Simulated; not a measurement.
## A point defect in ZrO2: an electron-density study

Supercell: a = 8.55 Å, b = 8.55 Å, c = 9.52 Å, α = 108.05°, β = 110.78°, γ = 105.09°.

Computed with an electronic-structure code, DFT PBE, scalar-relativistic, plane waves, PAW.

Core electrons are frozen (PAW), so the maps are meaningful between the atoms, not at the nuclei.

### 1. The defect

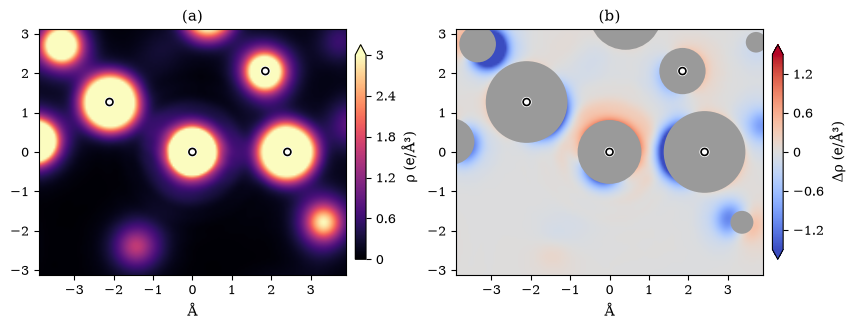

A point defect in ZrO2, in a 48-site supercell (relaxed): (a) valence pseudo-density and (b) its difference from the perfect crystal, on a plane through the defect site (centre) and two of its neighbours; periodic copies of the defect may show near the edges. Circles mark nuclei; grey discs cover the cores in (b).

Host space group P2_1/c; k mesh 2×2×2, Gaussian smearing of 0.05 eV; spin-polarised. Periodic copies of the defect are only 8.6 Å apart, so its states may overlap. The defect started at one place with small seeded moments; other sites and spin states weren't tried.

Question: Which defect is it: a zirconium vacancy, Se on an oxygen site or interstitial H?

Answer: Se on an oxygen site: the site holds an atom whose density differs from that of its host twins. Counted by group, the number of valence electrons is unchanged (the map also holds the semicore shells that the PAW files keep).

### 2. States near the Fermi level

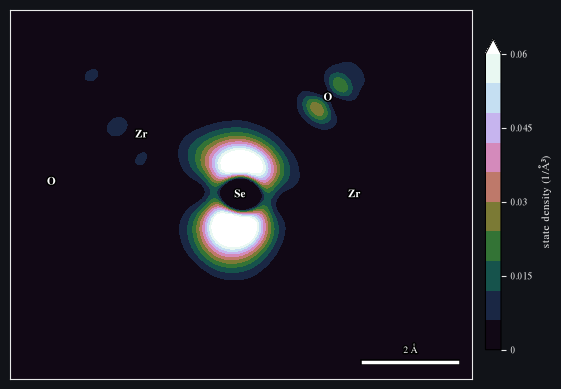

*Se on an oxygen site in ZrO2 (48-site supercell, relaxed). Density of the Kohn–Sham states between −1.58 and −1.40 eV from the Fermi level (set midway between the highest filled and lowest empty level), scaled to one electron: a map on a plane through the defect site (centre) and two of its neighbours; periodic copies of the defect may show near the edges.*

Question: Describe this state.

Answer: The summed density of these states is localised: about 75 % of it stands above the even share that like atoms far from the site hold, and about 85 % lies on the 13 atoms within 3.0 Å of the site, out of 48. The largest shares are on the Se atom at the site (45 %), one O atom 2.7 Å from the site (10 %), one O atom 2.9 Å from the site (under 10 %) and one Zr atom 2.5 Å from the site (under 10 %).
- Shares are sums over atomic cells sized by the Bader volumes.
- Projected on a minimal set of atomic orbitals, a measure other than the cells, its character is Se 4p (45 %), O 2p (40 %) and Zr 4d (15 %).
- The window holds 2 spin-orbitals, filled.
- The perfect supercell's gap on this k mesh is 3.7 eV (semilocal functionals narrow gaps, and a coarse mesh can miss the band edges).

### 3. Changing the charge

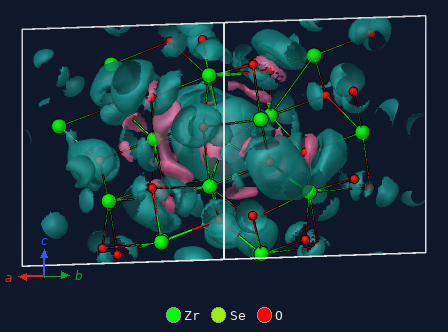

*Se on an oxygen site in ZrO2 (48-site supercell, charge +1 at the neutral defect's positions). Change of density from the neutral defect, for each electron removed, positive where density is lost: teal surfaces at +0.003 and pink ones at −0.003 1/Å³, in the supercell (defect at the centre) seen along [110] (the regions close to the nuclei are left out). Cores are masked to 1.0 Å (Zr), 0.8 Å (Se) and 0.6 Å (O).*

Host space group P2_1/c; k mesh 2×2×2, Gaussian smearing of 0.05 eV; spin-polarised; the charge is compensated by a uniform background, with no correction for the cell's size. The Se atom has relaxed 0.4 Å away from where it was put; distances are from its end position. Periodic copies of the defect are only 8.6 Å apart, so its states may overlap. The defect started at one place with small seeded moments; other sites and spin states weren't tried.

Question: Where does the charge come from or go?

Answer: The map is the change of the whole density, so it holds the host's screening as well as the carrier: about 25 % of it stands above the even share that like atoms far from the site hold, and about 45 % lies on the 13 atoms within 3.0 Å of the site, out of 48. The largest shares are on the Se atom at the site (20 %). Shares are sums over atomic cells sized by the Bader volumes. The moment goes from 0.0 to 1.0 μB. The moment changes by about one μB, so the electron removed is of one spin; this alone doesn't say whether it belongs to the defect or to a host band.

Cost: 5 timed runs behind this (inputs of 48 atoms) took 5.3 s to 1.8 min of wall time each (median 1.7 min), on 4 threads of AMD EPYC 9R45 (Zen 5). Launch command: `dft run input.yaml --threads 4 --pin off --max-ram 10240MiB --backend cpu --events-out ev --progress --plain --runs-dir out`. The machines were shared, and the program was a development build.
